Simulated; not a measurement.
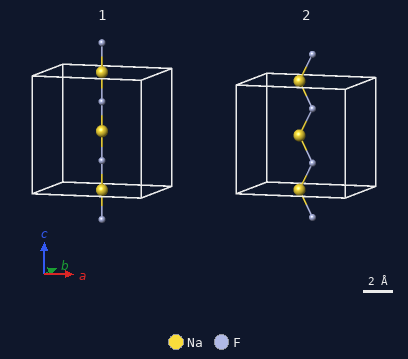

Two geometries of a wire of composition NaF, drawn at one scale. One is the start of a relaxation, the other its converged end. Style: ball-and-stick. Shown: the 2 repeat of the cell, with the vacuum cut short, slightly off an axis.

These are results of DFT PBE, scalar-relativistic, plane waves, PAW, not measurements. Set-up: plane-wave cutoff 420 eV; k-point mesh 1 × 1 × 17; occupations gaussian; smearing width 0.05 eV; collinear spin; cell relaxed at fixed a, b, alpha, beta, gamma; force threshold 0.01 eV/Å; at most 45 steps.

Which one is relaxed?

Answer. Structure 1 is the relaxed one. Case: zigzag chain of atoms. Over 5 accepted moves (7 points after the start) the energy falls by 0.310 eV per cell of the calculation. The largest force component goes from 0.83 to 0.00098 eV/Å. The SCF was repeated twice at an unchanged geometry on a basis and grid sized afresh for the cell, which shifted the energy by 14.8 meV per cell of the calculation at most. The largest moves relative to the structure's centre, 0.47 Å, are those of Na and F atoms. Largest moves by element: Na 0.47 Å, F 0.47 Å. Along the periodic axis the drawn cell goes c 7.613 → 8.249 Å (+8.3 %). Near-neighbour distances that change, for instance: F–Na 2.128 → 2.062 Å. Among the angles between lasting bonds that change: F–Na–F 126.9° → 179.9°, Na–F–Na 126.9° → 179.9°. The program noted that the starting moments weren't kept.

A run of the PBE cell relaxation behind this (2 atoms in its input) took 45 s (wall time) on 2 threads of Arm Neoverse V2. Command: `dft run input.yaml --threads 2 --pin off --max-ram 5120MiB --backend cpu --events-out ev --progress --plain --runs-dir out`. The host was shared with other jobs. The program was a development build.
